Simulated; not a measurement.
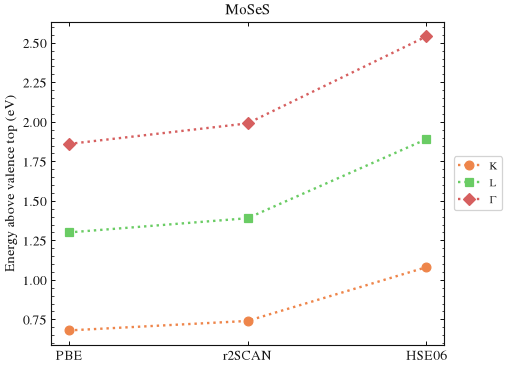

Lowest conduction level at each named k point, counted from the valence-band top at Γ, by several methods on one cell of MoSeS, space group P-6m2 (No. 187), 6 atoms in the cell, relaxed with r2SCAN+rVV10, then under −0.59 % hydrostatic strain; a = 3.218 Å, c = 12.691 Å (hexagonal axes). All runs are without spin-orbit coupling and carry no moments. The cell is at 4 GPa in PBE.

Does HSE06 shift these levels rigidly from PBE?

The shifts are +0.40 eV at K, +0.59 eV at L and +0.68 eV at Γ, and at points that aren't plotted +0.59 eV (M), +0.69 eV (A) and +0.41 eV (H): over the named points that both runs hold, a spread of 0.29 eV on a mean of 0.56 eV, so one shift doesn't describe them.

How do the methods rank at K?

From low to high: PBE 0.68, r2SCAN 0.74, HSE06 1.08 eV.

Do the methods agree on which of these conduction levels is lowest?

Yes: all put it at K.

```
method  program  K (eV)  L (eV)  Γ (eV)
   PBE  unnamed    0.68    1.30    1.86
r2SCAN  unnamed    0.74    1.39    1.99
 HSE06  unnamed    1.08    1.89    2.54
```

Settings. PBE: built-in PAW set, 2×10×10 k mesh, 420 eV cutoff, Fermi-Dirac smearing of 0.02 eV. r2SCAN: built-in PAW set, 2×10×10 k mesh, 500 eV cutoff, fixed occupations. HSE06: built-in PAW set, 2×6×6 k mesh, 420 eV cutoff, fixed occupations.

Spin-orbit coupling is left out, which matters for Mo and Se. The cell comes from a database of computed structures, and whether it is the stable form of this composition wasn't checked. LDA, GGA and most meta-GGA functionals understate gaps. r2SCAN and HSE06: the PAW data sets were made with another functional. HSE06: the k mesh is thin for exact exchange.

Wall time of the runs with 6 atoms in the input: PBE single point, 5.2 s; r2SCAN single point, 14 s; HSE06 single point, 1.7 min. They ran on 4 threads of Arm Neoverse V1. Launch command: `dft run input.yaml --threads 4 --pin off --max-ram 4608MiB --backend cpu --events-out ev --progress --plain --runs-dir out`. The times give a sense of scale, and aren't a controlled comparison. The hosts were shared, and the program was a development build.
